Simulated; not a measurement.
Run report: AlN, geometry relaxation (part 3 of 3)

The same run, continued: AlN (slab, 48 atoms in the cell); DFT PBE+D3(BJ), scalar-relativistic, plane waves, PAW, no spin polarisation; cutoff 420 eV, 3×2×1 k-mesh, Gaussian smearing of 0.05 eV. The structure derives from an entry of the Crystallography Open Database. The input holds or restrains some coordinates. It belongs to a series of runs on one base structure; here: clean slab, lower planes held.

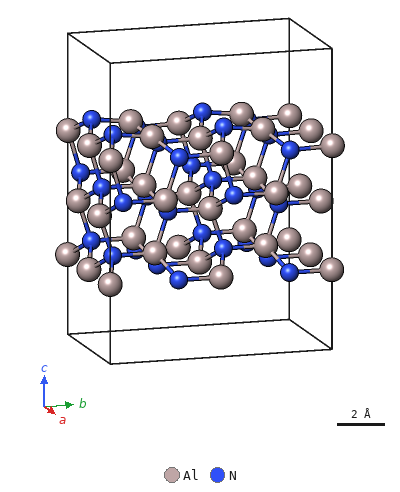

The geometry at step 6 of the log (ball-and-stick view of the cell of the calculation, with the vacuum cut short, seen slightly off an axis).

Output, continued
```
  k-point 3: bands = ["-15.6364", "-15.6364", "-15.1057", "-15.1057", "-15.0372", "-15.0372", "-14.6681", "-14.6681", "-14.3851", "-14.3851", "-14.0741", "-14.0741", "-14.0464", "-14.0464", "-13.7768", "-13.7768", "-13.2032", "-13.2032", "-12.9904", "-12.9904", "-12.7784", "-12.7784", "-12.5497", "-12.5497", "-6.1243", "-6.1243", "-6.0317", "-6.0317", "-5.9992", "-5.9992", "-5.8387", "-5.8387", "-5.7138", "-5.7138", "-5.5365", "-5.5365", "-5.4782", "-5.4782", "-5.3315", "-5.3315", "-5.1554", "-5.1554", "-4.7485", "-4.7485", "-4.5319", "-4.5319", "-4.3376", "-4.3376", "-3.8500", "-3.8500", "-3.8151", "-3.8151", "-3.7190", "-3.7190", "-3.7165", "-3.7165", "-3.4590", "-3.4590", "-3.2289", "-3.2289", "-3.1691", "-3.1691", "-2.9972", "-2.9972", "-2.9095", "-2.9095", "-2.8748", "-2.8748", "-2.6615", "-2.6615", "-2.3191", "-2.3191", "-2.0668", "-2.0668", "-2.0174", "-2.0174", "-1.8872", "-1.8872", "-1.7605", "-1.7605", "-1.7294", "-1.7294", "-1.6908", "-1.6908", "-1.5903", "-1.5903", "-1.2846", "-1.2846", "-0.8655", "-0.8655", "-0.8275", "-0.8275", "-0.6461", "-0.6461", "-0.5983", "-0.5983", "1.5555", "1.5555", "1.9957", "1.9957", "2.7914", "2.7914", "3.1813", "3.1813", "4.6749", "4.6749", "4.7286", "4.7286", "5.0826", "5.0826", "5.1600", "5.1600", "5.2999", "5.2999", "5.5122", "5.5122", "5.5646", "5.5646", "5.6425", "5.6425", "5.8120", "5.8120", "6.2287", "6.2287", "6.2476", "6.2476", "6.3977", "6.3977", "6.4630", "6.4630", "6.8222", "6.8222", "6.8307", "6.8307", "6.8931", "6.8931", "6.9375", "6.9375", "7.1032", "7.1032", "7.5380", "7.5380", "7.5633", "7.5633"]
--- Relaxed structure (6 steps of the walk, 6 accepted, 0 SCFs on fresh bases) ---
  F+E_penalty+E_count = -22173.01676198 eV   max|allowed force component| = 3.342e-3 eV/Å
  atoms:
    - { symbol: Al, position: [0.5, 0.9992212451, 0.3590136291] }
    - { symbol: Al, position: [0.5, 0.4992212451, 0.3590136291] }
    - { symbol: Al, position: [0.0, 0.9992212451, 0.3590136291] }
    - { symbol: Al, position: [0.0, 0.4992212451, 0.3590136291] }
    - { symbol: N, position: [0.5, 0.3082787549, 0.3590136291] }
    - { symbol: N, position: [0.5, 0.8082787549, 0.3590136291] }
    - { symbol: N, position: [0.0, 0.3082787549, 0.3590136291] }
    - { symbol: N, position: [0.0, 0.8082787549, 0.3590136291] }
    - { symbol: Al, position: [0.75, 0.2492212451, 0.3992954493] }
    - { symbol: Al, position: [0.75, 0.7492212451, 0.3992954493] }
    - { symbol: Al, position: [0.25, 0.2492212451, 0.3992954493] }
    - { symbol: Al, position: [0.25, 0.7492212451, 0.3992954493] }
    - { symbol: N, position: [0.75, 0.0582787549, 0.3992954493] }
    - { symbol: N, position: [0.75, 0.5582787549, 0.3992954493] }
    - { symbol: N, position: [0.25, 0.0582787549, 0.3992954493] }
    - { symbol: N, position: [0.25, 0.5582787549, 0.3992954493] }
    - { symbol: Al, position: [0.75, 0.9992212451, 0.4798590899] }
    - { symbol: Al, position: [0.75, 0.4992212451, 0.4798590899] }
    - { symbol: Al, position: [0.25, 0.9992212451, 0.4798590899] }
    - { symbol: Al, position: [0.25, 0.4992212451, 0.4798590899] }
    - { symbol: N, position: [0.75, 0.3082787549, 0.4798590899] }
    - { symbol: N, position: [0.75, 0.8082787549, 0.4798590899] }
    - { symbol: N, position: [0.25, 0.3082787549, 0.4798590899] }
    - { symbol: N, position: [0.25, 0.8082787549, 0.4798590899] }
    - { symbol: Al, position: [2.9517637120325147e-35, 0.24827378797561175, 0.5179823671887255] }
    - { symbol: Al, position: [2.3710888834359546e-35, 0.7482737879756116, 0.5179823671887255] }
    - { symbol: Al, position: [0.5, 0.24827378797561175, 0.5179823671887255] }
    - { symbol: Al, position: [0.5, 0.7482737879756116, 0.5179823671887255] }
    - { symbol: N, position: [1.9355827619885344e-36, 0.05809867105331267, 0.5189829488333725] }
    - { symbol: N, position: [1.209739226242834e-36, 0.5580986710533127, 0.5189829488333725] }
    - { symbol: N, position: [0.5, 0.05809867105331267, 0.5189829488333725] }
    - { symbol: N, position: [0.5, 0.5580986710533127, 0.5189829488333725] }
    - { symbol: Al, position: [2.1678526934271585e-34, 1.0021905853556816, 0.6037205161657175] }
    - { symbol: Al, position: [9.677913809942672e-35, 0.5021905853556815, 0.6037205161657175] }
    - { symbol: Al, position: [0.5, 1.0021905853556814, 0.6037205161657175] }
    - { symbol: Al, position: [0.5, 0.5021905853556815, 0.6037205161657175] }
    - { symbol: N, position: [-6.19386483836331e-35, 0.31132666138475606, 0.600787781885835] }
    - { symbol: N, position: [6.19386483836331e-35, 0.811326661384756, 0.600787781885835] }
    - { symbol: N, position: [0.5, 0.31132666138475606, 0.600787781885835] }
    - { symbol: N, position: [0.5, 0.811326661384756, 0.600787781885835] }
    - { symbol: Al, position: [0.25, 0.23635605110261101, 0.6292760866411777] }
    - { symbol: Al, position: [0.25, 0.7363560511026108, 0.6292760866411777] }
    - { symbol: Al, position: [0.75, 0.23635605110261101, 0.6292760866411777] }
    - { symbol: Al, position: [0.75, 0.7363560511026108, 0.6292760866411777] }
    - { symbol: N, position: [0.25, 0.059952747515294814, 0.638890426740441] }
    - { symbol: N, position: [0.25, 0.5599527475152948, 0.638890426740441] }
    - { symbol: N, position: [0.75, 0.05995274751529483, 0.638890426740441] }
    - { symbol: N, position: [0.75, 0.5599527475152948, 0.638890426740441] }
```

Trajectory as extended XYZ (Å, eV, eV/Å), 2 of the 6 frames kept, from step=1 to step=6
```
48
Lattice="6.2188 0.0000 0.0000 0.0000 9.9576 0.0000 0.0000 0.0000 22.2833" Properties=species:S:1:pos:R:3:forces:R:3 step=1 energy=-22171.07806
Al    3.1094    9.9498    8.0000    0.0000  -1.8301   1.8641
Al    3.1094    4.9710    8.0000    0.0000  -1.8301   1.8641
Al    0.0000    9.9498    8.0000    0.0000  -1.8301   1.8641
Al    0.0000    4.9710    8.0000    0.0000  -1.8301   1.8641
N     3.1094    3.0697    8.0000    0.0000   0.8080   0.3225
N     3.1094    8.0485    8.0000    0.0000   0.8080   0.3225
N     0.0000    3.0697    8.0000    0.0000   0.8080   0.3225
N     0.0000    8.0485    8.0000    0.0000   0.8080   0.3225
Al    4.6641    2.4816    8.8976    0.0000   1.0500  -1.5947
Al    4.6641    7.4604    8.8976    0.0000   1.0500  -1.5947
Al    1.5547    2.4816    8.8976    0.0000   1.0500  -1.5947
Al    1.5547    7.4604    8.8976    0.0000   1.0500  -1.5947
N     4.6641    0.5803    8.8976    0.0000   0.3262  -1.2360
N     4.6641    5.5591    8.8976    0.0000   0.3262  -1.2360
N     1.5547    0.5803    8.8976    0.0000   0.3262  -1.2360
N     1.5547    5.5591    8.8976    0.0000   0.3262  -1.2360
Al    4.6641    9.9498   10.6928    0.0000  -0.2992   0.3691
Al    4.6641    4.9710   10.6928    0.0000  -0.2992   0.3691
Al    1.5547    9.9498   10.6928    0.0000  -0.2992   0.3691
Al    1.5547    4.9710   10.6928    0.0000  -0.2992   0.3691
N     4.6641    3.0697   10.6928    0.0000  -0.0548   0.7082
N     4.6641    8.0485   10.6928    0.0000  -0.0548   0.7082
N     1.5547    3.0697   10.6928    0.0000  -0.0548   0.7082
N     1.5547    8.0485   10.6928    0.0000  -0.0548   0.7082
Al    0.0000    2.4816   11.5904    0.0000  -0.2992  -0.3691
Al    0.0000    7.4604   11.5904    0.0000  -0.2992  -0.3691
Al    3.1094    2.4816   11.5904    0.0000  -0.2992  -0.3691
Al    3.1094    7.4604   11.5904    0.0000  -0.2992  -0.3691
N     0.0000    0.5803   11.5904    0.0000  -0.0548  -0.7082
N     0.0000    5.5591   11.5904    0.0000  -0.0548  -0.7082
N     3.1094    0.5803   11.5904    0.0000  -0.0548  -0.7082
N     3.1094    5.5591   11.5904    0.0000  -0.0548  -0.7082
Al    0.0000    9.9498   13.3857    0.0000   1.0500   1.5947
Al    0.0000    4.9710   13.3857    0.0000   1.0500   1.5947
Al    3.1094    9.9498   13.3857    0.0000   1.0500   1.5947
Al    3.1094    4.9710   13.3857    0.0000   1.0500   1.5947
N     0.0000    3.0697   13.3857    0.0000   0.3262   1.2360
N     0.0000    8.0485   13.3857    0.0000   0.3262   1.2360
N     3.1094    3.0697   13.3857    0.0000   0.3262   1.2360
N     3.1094    8.0485   13.3857    0.0000   0.3262   1.2360
Al    1.5547    2.4816   14.2833    0.0000  -1.8301  -1.8641
Al    1.5547    7.4604   14.2833    0.0000  -1.8301  -1.8641
Al    4.6641    2.4816   14.2833    0.0000  -1.8301  -1.8641
Al    4.6641    7.4604   14.2833    0.0000  -1.8301  -1.8641
N     1.5547    0.5803   14.2833    0.0000   0.8080  -0.3225
N     1.5547    5.5591   14.2833    0.0000   0.8080  -0.3225
N     4.6641    0.5803   14.2833    0.0000   0.8080  -0.3225
N     4.6641    5.5591   14.2833    0.0000   0.8080  -0.3225
48
Lattice="6.2188 0.0000 0.0000 0.0000 9.9576 0.0000 0.0000 0.0000 22.2833" Properties=species:S:1:pos:R:3:forces:R:3 step=6 energy=-22173.01676
Al    3.1094    9.9498    8.0000    0.0000  -1.8105   1.8787
Al    3.1094    4.9710    8.0000    0.0000  -1.8105   1.8787
Al    0.0000    9.9498    8.0000    0.0000  -1.8105   1.8787
Al    0.0000    4.9710    8.0000    0.0000  -1.8105   1.8787
N     3.1094    3.0697    8.0000    0.0000   0.7998   0.3510
N     3.1094    8.0485    8.0000    0.0000   0.7998   0.3510
N     0.0000    3.0697    8.0000    0.0000   0.7998   0.3510
N     0.0000    8.0485    8.0000    0.0000   0.7998   0.3510
Al    4.6641    2.4816    8.8976    0.0000   1.0153  -1.7208
Al    4.6641    7.4604    8.8976    0.0000   1.0153  -1.7208
Al    1.5547    2.4816    8.8976    0.0000   1.0153  -1.7208
Al    1.5547    7.4604    8.8976    0.0000   1.0153  -1.7208
N     4.6641    0.5803    8.8976    0.0000   0.3197  -1.3144
N     4.6641    5.5591    8.8976    0.0000   0.3197  -1.3144
N     1.5547    0.5803    8.8976    0.0000   0.3197  -1.3144
N     1.5547    5.5591    8.8976    0.0000   0.3197  -1.3144
Al    4.6641    9.9498   10.6928    0.0000  -0.3199   0.3608
Al    4.6641    4.9710   10.6928    0.0000  -0.3199   0.3608
Al    1.5547    9.9498   10.6928    0.0000  -0.3199   0.3608
Al    1.5547    4.9710   10.6928    0.0000  -0.3199   0.3608
N     4.6641    3.0697   10.6928    0.0000  -0.0048   0.4496
N     4.6641    8.0485   10.6928    0.0000  -0.0048   0.4496
N     1.5547    3.0697   10.6928    0.0000  -0.0048   0.4496
N     1.5547    8.0485   10.6928    0.0000  -0.0048   0.4496
Al    0.0000    2.4722   11.5423    0.0000   0.0001   0.0033
Al    0.0000    7.4510   11.5423    0.0000   0.0001   0.0033
Al    3.1094    2.4722   11.5423    0.0000   0.0001   0.0033
Al    3.1094    7.4510   11.5423    0.0000   0.0001   0.0033
N     0.0000    0.5785   11.5646    0.0000   0.0011  -0.0027
N     0.0000    5.5573   11.5646    0.0000   0.0011  -0.0027
N     3.1094    0.5785   11.5646    0.0000   0.0011  -0.0027
N     3.1094    5.5573   11.5646    0.0000   0.0011  -0.0027
Al    0.0000    9.9794   13.4529    0.0000  -0.0025  -0.0008
Al    0.0000    5.0006   13.4529    0.0000  -0.0025  -0.0008
Al    3.1094    9.9794   13.4529    0.0000  -0.0025  -0.0008
Al    3.1094    5.0006   13.4529    0.0000  -0.0025  -0.0008
N     0.0000    3.1001   13.3875    0.0000  -0.0009  -0.0006
N     0.0000    8.0788   13.3875    0.0000  -0.0009  -0.0006
N     3.1094    3.1001   13.3875    0.0000  -0.0009  -0.0006
N     3.1094    8.0788   13.3875    0.0000  -0.0009  -0.0006
Al    1.5547    2.3535   14.0223    0.0000  -0.0006  -0.0009
Al    1.5547    7.3323   14.0223    0.0000  -0.0006  -0.0009
Al    4.6641    2.3535   14.0223    0.0000  -0.0006  -0.0009
Al    4.6641    7.3323   14.0223    0.0000  -0.0006  -0.0009
N     1.5547    0.5970   14.2366    0.0000   0.0033  -0.0033
N     1.5547    5.5758   14.2366    0.0000   0.0033  -0.0033
N     4.6641    0.5970   14.2366    0.0000   0.0033  -0.0033
N     4.6641    5.5758   14.2366    0.0000   0.0033  -0.0033
```

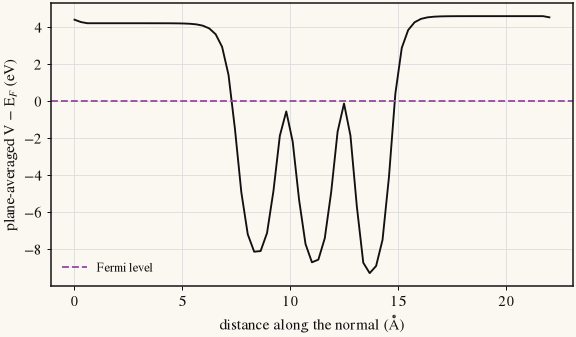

Plane average of the electrostatic potential energy of an electron across the cell, from the Fermi level. The vacuum level lies 4.58 eV above the Fermi level on the upper side and 4.20 eV on the lower.

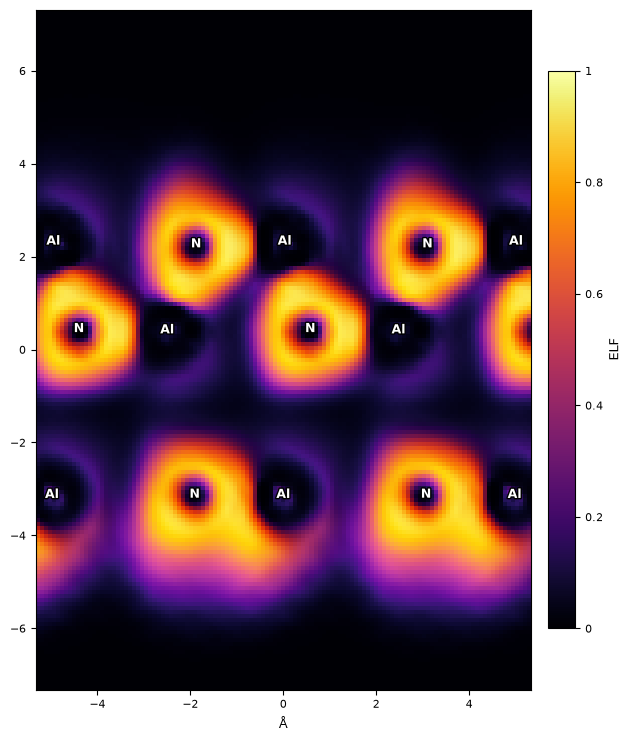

Electron localisation function on the (100) plane of the calculation cell, a cut from vacuum to vacuum. The section cuts through Al and N sites. Al–N (1.90 Å): the ELF is about 0.85 at the midpoint. Al–N (1.95 Å): the ELF is about 0.85 at the midpoint. The fields are those of the smooth PAW valence density.

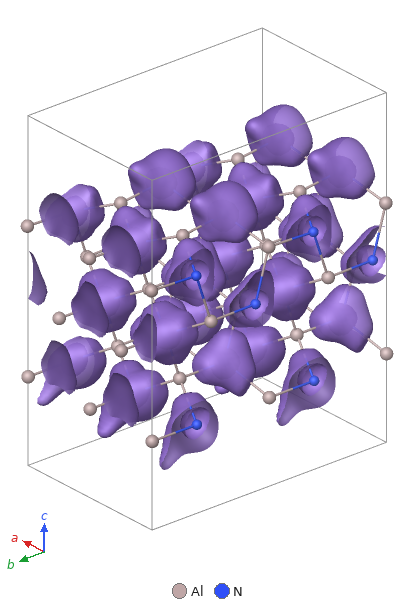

Isosurface of the ELF at 0.75 (purple), seen at an oblique angle. Core shells and regions of very low density are left out. Sticks mark near contacts. Along the contacts the grid gives the following. Al–N (1.77 Å): the ELF is about 0.80 at the midpoint. Al–N (1.83 Å): the ELF is about 0.85 at the midpoint.

Cost: a run of the PBE+D3(BJ) relaxation behind this (48 atoms in its input) took 82 s on 4 threads of Intel Xeon 6975P-C (Granite Rapids), with a peak memory of 3 GiB. Command: `dft run input.yaml --threads 4 --pin off --max-ram 10240MiB --backend cpu --events-out ev --progress --plain --runs-dir out`. The host was shared, and the program was a development build.
